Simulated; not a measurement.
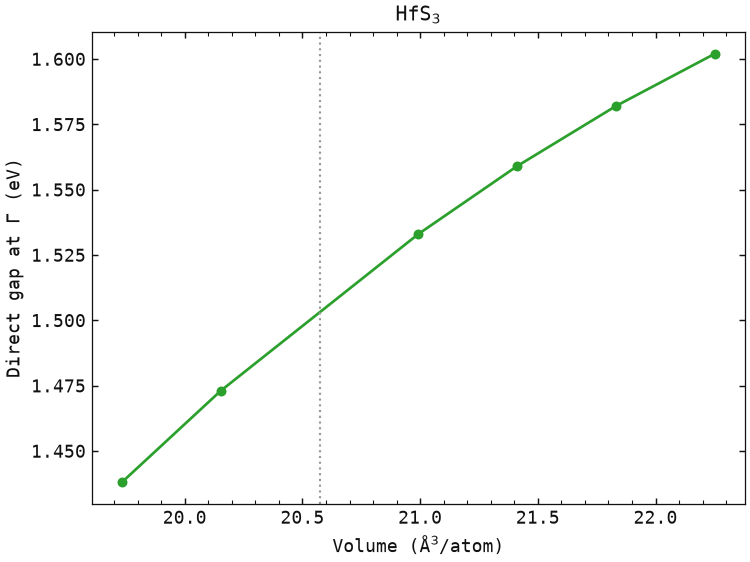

Direct gap at Γ. One run is left out (dotted line).

System: HfS$_{3}$, space group P2_1/m, 8 atoms in the cell. The cell is scaled at fixed shape and fractional positions. At 20.99 Å³/atom, a = 5.13 Å, b = 3.60 Å, c = 9.17 Å, α = 90.00°, β = 97.56°, γ = 90.00°. Level of theory: r2SCAN, built-in PAW, no spin polarisation, no spin-orbit coupling, 5×7×3 k mesh, 500 eV cutoff, Fermi-Dirac smearing of 0.05 eV.

```
       volume  Γ (eV)
19.73 Å³/atom    1.44
20.15 Å³/atom    1.47
20.99 Å³/atom    1.53
21.41 Å³/atom    1.56
21.83 Å³/atom    1.58
22.25 Å³/atom    1.60
```

### What does the missing run, at 20.57 Å³/atom, give?

A fit through the other points against the logarithm of the volume gives 1.50 eV at Γ (a straight line). The run itself gives 1.51 eV, within 0.01 eV of the estimate.

The smallest gap over all k points computed is 1.35, 1.40, 1.44, 1.48, 1.51, 1.54 and 1.56 eV in turn; it lies up to 0.09 eV under the lowest value plotted. Spin-orbit coupling is left out, which matters for Hf. The PAW data sets were made with another functional. LDA, GGA and most meta-GGA functionals understate gaps. The cell is a database's computed one. 19.73 Å³/atom: forces of over 1 eV/Å show positions far from the minimum, so gaps and moduli don't describe the material at rest. A mesh with an odd division misses points of the zone boundary, where a smaller gap can lie.

Run times: 7 timed runs behind this (r2SCAN single point; inputs of 8 atoms) took 10 to 16 s of wall time each (median 13 s), on 4 threads of Arm Neoverse V1. Launch command: `dft run input.yaml --threads 4 --pin off --max-ram 11264MiB --backend cpu --events-out ev --progress --plain --runs-dir out`. The hosts were shared, so the times are rough. The program was a development build.
